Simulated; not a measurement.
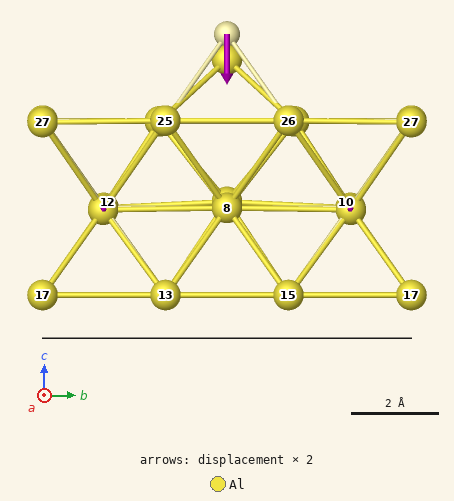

A constrained relaxation of a slab of composition Al (cut from the Fm-3m phase). The starting structure is drawn faded, the final one solid; purple arrows show the displacements, magnified 2 times.

The picture is a ball-and-stick view of the cell of the calculation, outlined in the plane, without the vacuum (origin shifted), seen along the a axis.

Case: island of 1 atoms. 9 atoms are held fixed.

Theory: DFT PBEsol, scalar-relativistic, plane waves, PAW. Settings: plane-wave cutoff 420 eV; k-point mesh 4 × 4 × 1; occupations gaussian; smearing width 0.1 eV; no spin polarisation; dipole correction; atoms relaxed in a fixed cell; force threshold 0.02 eV/Å; at most 45 steps.

What happened in the run?

The energy falls by 0.248 eV per cell of the calculation in 4 accepted moves (5 points after the start). Largest force component left free by the constraints: 0.46 eV/Å at the start, 0.016 eV/Å at the end. The line search rejected the trial step at point 4 of the run, counted from 0. An Al atom moves most: 0.58 Å along the normal (−c). The cell stays as it was. Among the contacts that change: Al–Al 2.839 → 3.104 Å, Al–Al 2.839 → 2.619 Å, Al–Al 2.839 → 2.710 Å, Al–Al 2.839 → 2.943 Å. Bond angles that change, for instance: Al–Al–Al 90.0° → 113.9°, Al–Al–Al 60.0° → 72.7°. The run took 65 s on 4 threads of Intel(R) Xeon(R) Platinum 8488C (Sapphire Rapids), on a shared host, peak memory 2.1 GiB.
